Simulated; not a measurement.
ZnH6W9C2S18 (slab)

```
CELL_PARAMETERS angstrom
9.47161 0.00000 0.00000
-4.73580 8.20265 0.00000
0.00000 0.00000 23.67297
ATOMIC_POSITIONS crystal
S 0.44444 0.22222 0.33794
S 0.44444 0.55556 0.33794
S 0.44444 0.88889 0.33794
S 0.77778 0.22222 0.33794
S 0.77778 0.55556 0.33794
S 0.77778 0.88889 0.33794
S 0.11111 0.22222 0.33794
S 0.11111 0.55556 0.33794
S 0.11111 0.88889 0.33794
W 0.22228 0.11108 0.40458
W 0.22235 0.44462 0.40451
W 0.22224 0.77775 0.40455
W 0.55559 0.11108 0.40455
W 0.55555 0.44447 0.40459
W 0.55554 0.77781 0.40443
W 0.88876 0.11100 0.40458
W 0.88887 0.44444 0.40461
W 0.88883 0.77776 0.40459
S 0.44454 0.22208 0.47115
S 0.44462 0.55604 0.47099
S 0.44450 0.88882 0.47119
S 0.77777 0.22215 0.47124
S 0.77770 0.55559 0.47128
S 0.77724 0.88856 0.47104
S 0.11127 0.22253 0.47105
S 0.11119 0.55555 0.47122
S 0.11121 0.88878 0.47115
Zn 0.17362 0.19895 0.60592
C 0.96434 0.00079 0.60852
H 0.86783 0.02074 0.59144
H 0.96510 0.90325 0.58366
H 0.93145 0.95708 0.65218
C 0.38296 0.39673 0.61035
H 0.42920 0.41705 0.65395
H 0.47384 0.39096 0.58309
H 0.37405 0.50345 0.59742
```

Method: DFT PBE+D3(BJ), scalar-relativistic, plane waves, PAW.

What can the converged valence pseudo-density tell about the bonding?

Answer. C–H (1.10 Å): ρ at the midpoint is about 1.9 e/Å³.
Zn–C (1.93 Å): the density is about 0.82 e/Å³ at the midpoint.

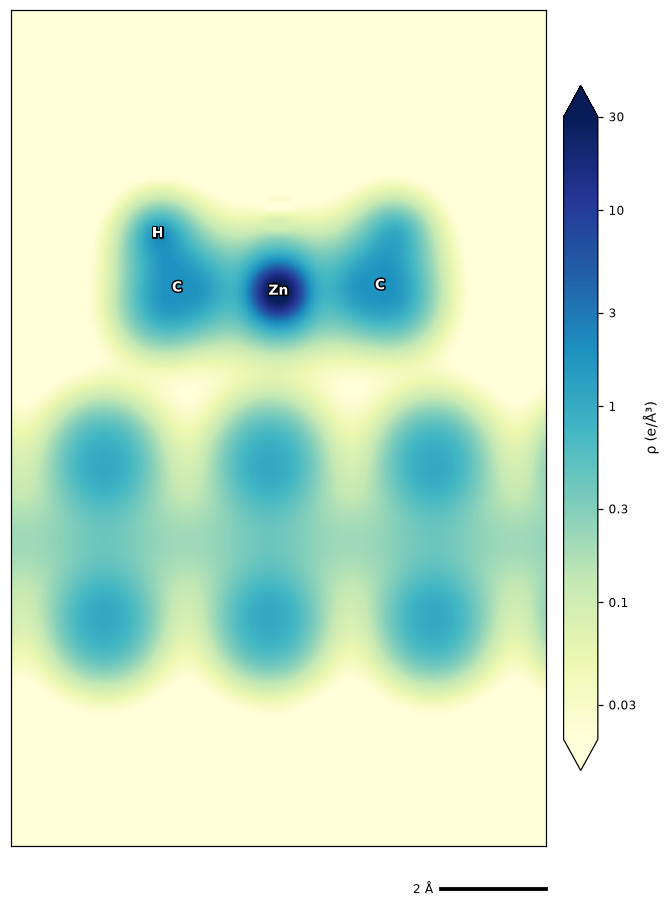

Computed valence pseudo-density on the (11̄0) plane of the calculation cell, a cut from vacuum to vacuum. Atoms just off the plane (S, 0.7 Å away and H, 0.3 Å away) can leave unmarked features too.

The density is the valence pseudo-density of a PAW calculation; it isn't the true density close to the nuclei.

The PBE+D3(BJ) single point behind this (36 atoms in its input) needed 18 s of wall time on 8 threads of AMD EPYC 7R43 (Zen 3), with a peak memory of 5.8 GiB. The command was `dft run input.yaml --threads 8 --pin off --max-ram 20480MiB --backend cpu --events-out ev --progress --plain --runs-dir out`. The host was shared, so the time is rough. The program was a development build.
